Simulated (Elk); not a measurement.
**Single-point calculation of InTe**

InTe (Fm-3m, 2 atoms in the cell), computed with DFT, PBEsol, all-electron APW+lo, Dirac cores, scalar-relativistic bands; ground state, no spin polarisation (Elk 11.2.3 (patched build)).

The structure derives from an entry of the Crystallography Open Database.

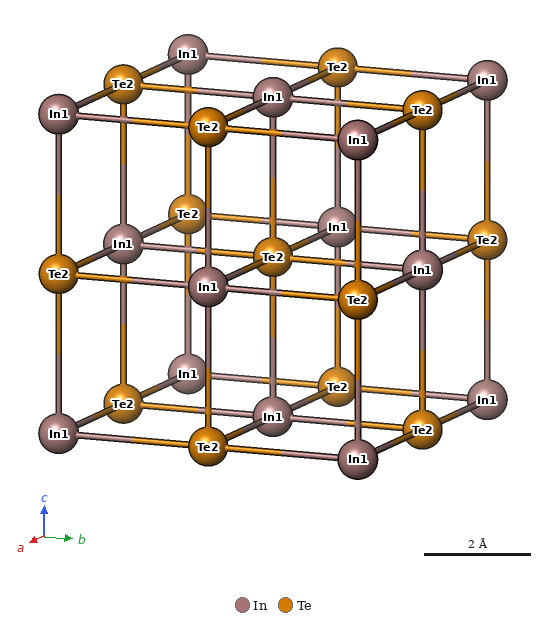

*The structure as given in the input (ball-and-stick view of the cell 4 times as large as that of the calculation, set on its symmetry axes, seen slightly off an axis; atoms are numbered from 1 in the order of the input).*

Summary:

```json
{"quantity": "outcome", "value": "converged"}
{"quantity": "space group (tolerance 0.01 Å)", "value": "Fm-3m (225)"}
{"quantity": "total energy", "value": "−12674.634298 hartree"}
{"quantity": "Fermi energy", "value": "0.208748 hartree"}
{"quantity": "hardware", "value": "1 thread of Arm Neoverse V2, 24 GiB of memory available, shared host"}
{"quantity": "wall time", "value": "9.1 s"}
{"quantity": "peak memory", "value": "0.07 GiB"}
```

Remarks:

Warnings of the run: core states of species 1 leak from the muffin-tin; core states of species 2 leak from the muffin-tin.

The input (elk.in):
```
tasks
  0

xctype
  22

rgkmax
  7.5

gmaxvr
  14.0

lmaxapw
  9

lmaxo
  7

lmaxi
  2

nrmtscf
  1.5

lradstp
  4

nempty
  5

epspot
  1e-06

epsengy
  0.0001

maxscl
  150

swidth
  0.001

sppath
  './'

avec
  0.00000000000 5.82035646385 5.82035646385
  5.82035646385 0.00000000000 5.82035646385
  5.82035646385 5.82035646385 0.00000000000

atoms
  2
  'In.in'
  1
  0.000000000000 0.000000000000 0.000000000000   0.000 0.000 0.000
  'Te.in'
  1
  0.500000000000 0.500000000000 0.500000000000   0.000 0.000 0.000

ngridk
  6 6 6
```

Run as:
```bash
OMP_NUM_THREADS=1 elk
```

Standard output:
```
┌─────────────────────────────────┐
│ Elk code version 11.2.3 started │
└─────────────────────────────────┘

Info(readinput): the functional depends on the density's gradient
 twice the muffin-tin radial points are taken where nrmtscf is not given

┌──────────────────┐
│ Current task : 0 │
└──────────────────┘

Warning(gndstate): core states of species 1 leak from the muffin-tin :   0.1286181459E-03

Warning(gndstate): core states of species 2 leak from the muffin-tin :   0.4025838063E-03

┌──────────────────┐
│ Elk code stopped │
└──────────────────┘
```

INFO.OUT (set-up, first and last loops):
```
┌─────────────────────────┐
│ Elk code version 11.2.3 │
└─────────────────────────┘

All units are atomic (Hartree, Bohr, etc.)

┌─────────────────────────────────────────────────┐
│ Ground-state run starting from atomic densities │
└─────────────────────────────────────────────────┘

Lattice vectors :
   0.000000000       5.820356464       5.820356464
   5.820356464       0.000000000       5.820356464
   5.820356464       5.820356464       0.000000000

Reciprocal lattice vectors :
 -0.5397594929      0.5397594929      0.5397594929
  0.5397594929     -0.5397594929      0.5397594929
  0.5397594929      0.5397594929     -0.5397594929

Unit cell volume      :    394.3471862
Brillouin zone volume :   0.6290147924

Muffin-tin inner radius fraction :   0.1000000000E-01

Nuclei treated as point charges

Species : 1 (In)
 parameters loaded from : In.in
 name : indium
 nuclear charge    :   -49.00000000
 electronic charge :    49.00000000
 atomic mass :    209300.4102
 muffin-tin radius :    2.600000000
 number of radial points in muffin-tin :    897
 inner part over the whole radius :   0.9845637000E-02
 number on inner part of muffin-tin    :    645
 approximate nuclear radius :   0.8768807633E-04
 number of mesh points to nuclear radius :    335
 atomic positions (lattice), magnetic fields (Cartesian) :
  1 :   0.00000000  0.00000000  0.00000000    0.00000000  0.00000000  0.00000000

Species : 2 (Te)
 parameters loaded from : Te.in
 name : tellurium
 nuclear charge    :   -52.00000000
 electronic charge :    52.00000000
 atomic mass :    232600.5708
 muffin-tin radius :    2.600000000
 number of radial points in muffin-tin :    897
 inner part over the whole radius :   0.9763707315E-02
 number on inner part of muffin-tin    :    645
 approximate nuclear radius :   0.8944870508E-04
 number of mesh points to nuclear radius :    338
 atomic positions (lattice), magnetic fields (Cartesian) :
  1 :   0.50000000  0.50000000  0.50000000    0.00000000  0.00000000  0.00000000

Total number of atoms per unit cell :    2
Total muffin-tin volume :    147.2443533
 ratio of muffin-tin to unit cell volume :   0.3733876098

Spin treatment :
 spin-unpolarised

Number of Bravais lattice symmetries :   48
Number of crystal symmetries         :   48
Crystal has inversion symmetry
Real symmetric eigensolver will be used

k-point grid :      6     6     6
k-point offset :    0.000000000       0.000000000       0.000000000
k-point set is reduced with full crystal symmetry group
Total number of k-points :       16

Muffin-tin radius times maximum |G+k| :    7.500000000
 using average radius
Maximum |G+k| for APW functions       :    2.884615385
Maximum (1/2)|G+k|²                   :    4.160502959
Maximum |G| for potential and density :    14.00000000
Constant for pseudocharge density :    9
 order of it for each species :   16  16
 order of it for pair densities of each species (exact exchange by exxq0 0: 17) :   11  11
Radial integration step length :    4

G-vector grid sizes :     40    40    40
Number of G-vectors :    18197

Maximum angular momentum used for
 APW functions            :    9
 outer part of muffin-tin :    7
 inner part of muffin-tin :    2

Total nuclear charge    :   -101.0000000
Total core charge       :    66.00000000
Total valence charge    :    35.00000000
Total excess charge     :    0.000000000
Total electronic charge :    101.0000000

Effective Wigner radius, rₛ :   0.9768388441

Number of empty states         :     10
Total number of valence states :     28
Total number of core states    :     66

Third-order local-orbitals added for an l without core states : T
Total number of local-orbitals :     32

Exchange-correlation functional :     22     0     0
 PBEsol, Phys. Rev. Lett. 100, 136406 (2008)
 gradient requirement :    1
 generalised gradient approximation (GGA)

Smearing type :    3
 Fermi-Dirac
Smearing width :   0.1000000000E-02
Effective electronic temperature (K) :    315.7750248

Mixing type :    3
 Broyden mixing, J. Phys. A: Math. Gen. 17, L317 (1984)

Kohn-Sham potential initialised from atomic data

┌──────────────────────────────┐
│ Self-consistent loop started │
└──────────────────────────────┘

┌─────────────────┐
│ Loop number : 1 │
└─────────────────┘

Energies :
 Fermi                       :     0.98001185831040E-01
 sum of occupied eigenvalues :     -7677.3618698001
 electron kinetic            :      13359.787115763
 core electron kinetic       :      12982.590767645
 Coulomb                     :     -25704.403378124
 Coulomb potential           :     -20595.773645093
 nuclear-nuclear             :     -1243.8671002929
 electron-nuclear            :     -28349.509955267
 Hartree                     :      3888.9736774356
 Madelung                    :     -15406.516555578
 xc potential                :     -441.37534046991
 exchange                    :     -324.34653505498
 correlation                 :     -6.1618211967896
 electron entropic           :    -0.31441933135050E-03
 total energy                :     -12675.124933032

Charges :
 core                        :    66.00000000
 valence                     :    35.00000000
 interstitial                :    3.791548036
 muffin-tins (core leakage)
  species : 1 (In)
   atom 1                    :    47.20983484     (  0.1331915434E-03)
  species : 2 (Te)
   atom 1                    :    49.99861712     (  0.4122110466E-03)
 total in muffin-tins        :    97.20845196
 total calculated charge     :    100.9991709
 total charge                :    101.0000000
 error                       :   0.8291155412E-03

[... loops left out ...]

┌──────────────────┐
│ Loop number : 15 │
└──────────────────┘

Energies :
 Fermi                       :     0.20874756783804
 sum of occupied eigenvalues :     -7667.6970246131
 electron kinetic            :      13361.742040837
 core electron kinetic       :      12982.843474942
 Coulomb                     :     -25705.781607441
 Coulomb potential           :     -20594.763897105
 nuclear-nuclear             :     -1243.8671002929
 electron-nuclear            :     -28353.210209034
 Hartree                     :      3891.2957018850
 Madelung                    :     -15408.399658889
 xc potential                :     -434.67516834517
 exchange                    :     -324.43139162541
 correlation                 :     -6.1630050600449
 electron entropic           :    -0.33480704471140E-03
 total energy                :     -12674.634298097

Charges :
 core                        :    66.00000000
 valence                     :    35.00000000
 interstitial                :    3.761690384
 muffin-tins (core leakage)
  species : 1 (In)
   atom 1                    :    47.28134997     (  0.1286181459E-03)
  species : 2 (Te)
   atom 1                    :    49.95695964     (  0.4025838063E-03)
 total in muffin-tins        :    97.23830962
 total calculated charge     :    100.9992198
 total charge                :    101.0000000
 error                       :   0.7802173864E-03

┌──────────────────────────────┐
│ Self-consistent loop stopped │
└──────────────────────────────┘

Warning : core states of species 1 leak from the muffin-tin :   0.1286181459E-03

Warning : core states of species 2 leak from the muffin-tin :   0.4025838063E-03

Wrote STATE.OUT
```

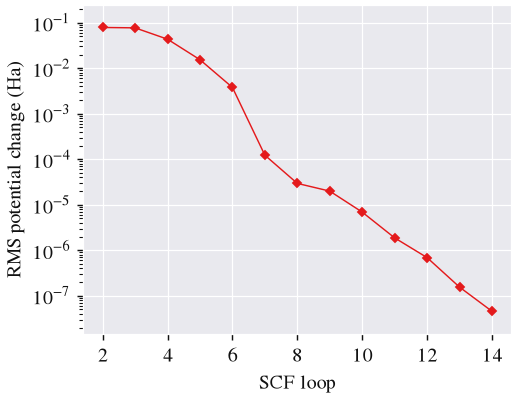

*Convergence of the self-consistent field: RMS potential change against the SCF loop.*

The residual falls at every step.
